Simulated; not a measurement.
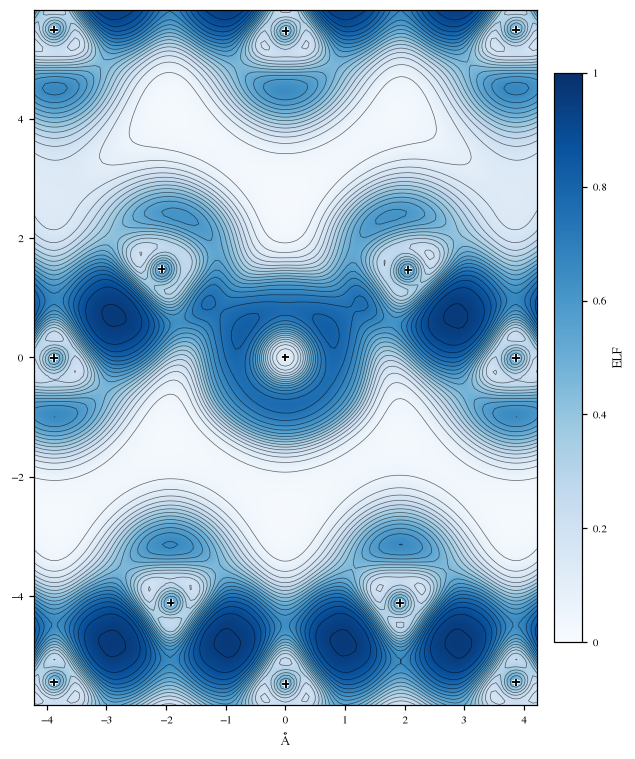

The ELF on a plane through atoms (crosses mark nuclei in the plane).

Computed with an electronic-structure code, DFT PBE, scalar-relativistic, plane waves, PAW.

Candidates:
A. InSi$_{31}$ (cell with a defect), a = 9.47 Å, b = 9.47 Å, c = 9.47 Å, α = 109.47°, β = 109.47°, γ = 109.47°. The program warned that a starting moment wasn't kept; spin-polarised.
B. Si$_{15}$Se (cell with a defect), a = 7.74 Å, b = 7.74 Å, c = 7.74 Å, α = 60.00°, β = 60.00°, γ = 60.00°. 
C. Si, a = 9.47 Å, b = 9.47 Å, c = 9.47 Å, α = 109.47°, β = 109.47°, γ = 109.47°. Space group Fd-3m; a cell that goes back to a database of computed crystals (as listed there, or changed since), not necessarily the ambient phase.

**Which system is this?**

Candidate B: Si$_{15}$Se on the (011̄) plane of the calculation cell, which holds Se and Si. Si–Si (2.33 Å): the ELF peaks at about 0.95 between the atoms. Si–Se (2.53 Å): the ELF peaks at about 0.80 between the atoms.

Wall time of the runs: PBE single point (32 atoms), 30 s; PBE relaxation (2 runs, 16 to 32 atoms), 78 s to 5.9 min each. They ran on 4 threads of Intel Xeon at 2.1 GHz (Emerald Rapids). Each time covers all that its run computed. The hosts were shared, and the program was a development build.
